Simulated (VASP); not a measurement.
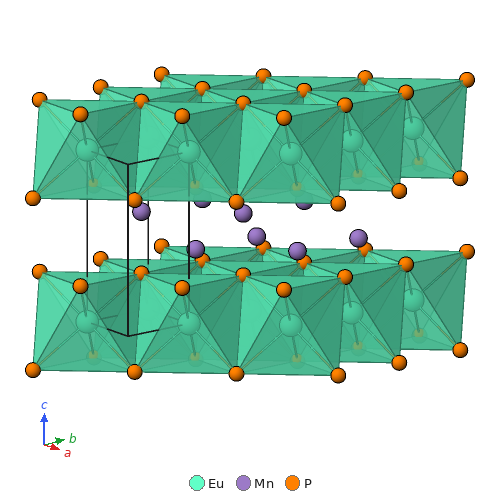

Polyhedra are drawn about Eu (bonds: Eu–P below 3.4 Å); other atoms are plain spheres.

System EuMn₂P₂ (space group P-3m1, No. 164); source of the atomic positions: an entry of the Crystallography Open Database, as set up for an electronic-structure calculation.

### What figure surrounds each Eu atom, and what does it share with the other drawn polyhedra?

Eu: EuP6 octahedron, sharing edges with six neighbours.

### How do these polyhedra hang together as a whole?

They form layers of edge-sharing octahedra parallel to (001). Their corner atoms also have Mn as close neighbours (those links are not drawn).

### How far apart are the centres of linked polyhedra?

Centre to centre across a shared edge: 4.14 Å.

Time and hardware: the PBE single point behind this (5 atoms in its input) took 11 min of wall time on one MPI rank of Intel Xeon Platinum 8375C (Ice Lake). Command: `mpirun -np 1 vasp_std > vasp.out`. The host was shared with other jobs.
